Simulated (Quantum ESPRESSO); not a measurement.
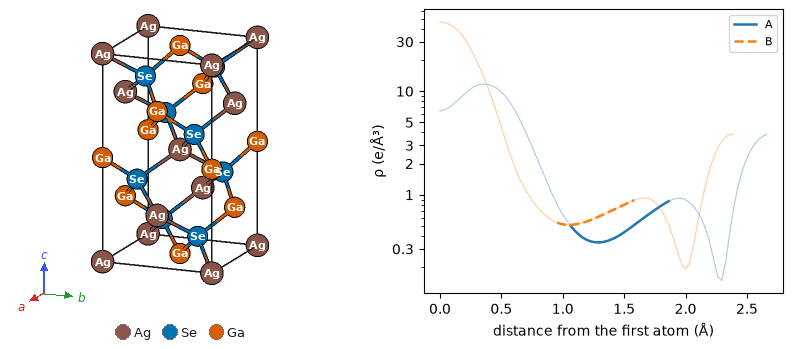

The picture shows: GaAgSe₂. Valence pseudo-density along straight lines between neighbouring atoms. Thin, pale parts lie inside the atomic spheres. The structure is drawn too.

Space group I-42d; not relaxed (largest force 0.6 eV/Å); computed pressure about 3 GPa in this cell.

Computed with Kohn-Sham DFT of a periodic cell, PBE, SSSP 1.3 efficiency PBE in Quantum ESPRESSO.

Core electrons are replaced by pseudopotentials, and the valence fields are smoothed inside the atomic spheres.

```
CELL_PARAMETERS angstrom
5.99210 0.00000 0.00000
0.00000 5.99210 0.00000
0.00000 0.00000 10.88300
ATOMIC_POSITIONS crystal
Ag 0.00000 0.50000 0.25000
Ag 0.50000 0.00000 0.75000
Ag 0.00000 0.00000 0.00000
Ag 0.50000 0.50000 0.50000
Se 0.25000 0.78830 0.37500
Se 0.75000 0.28830 0.87500
Se 0.21170 0.25000 0.62500
Se 0.71170 0.75000 0.12500
Se 0.75000 0.21170 0.37500
Se 0.25000 0.71170 0.87500
Se 0.28830 0.25000 0.12500
Se 0.78830 0.75000 0.62500
Ga 0.50000 0.00000 0.25000
Ga 0.00000 0.50000 0.75000
Ga 0.00000 0.00000 0.50000
Ga 0.50000 0.50000 0.00000
```

### Which curve belongs to which contact (Ag–Se and Ga–Se)? The first atom named is at distance zero.

Curve A: Ag–Se (2.66 Å): ρ is about 0.35 e/Å³ halfway. Curve B: Ga–Se (2.39 Å): ρ is about 0.55 e/Å³ halfway.

Time and hardware: the PBE single point behind this (8 atoms in its input) took 7.6 min (wall time) on 2 MPI ranks of Intel Xeon Platinum 8375C (Ice Lake). The host was shared, so the time is rough. Quantum ESPRESSO was version 7.5.
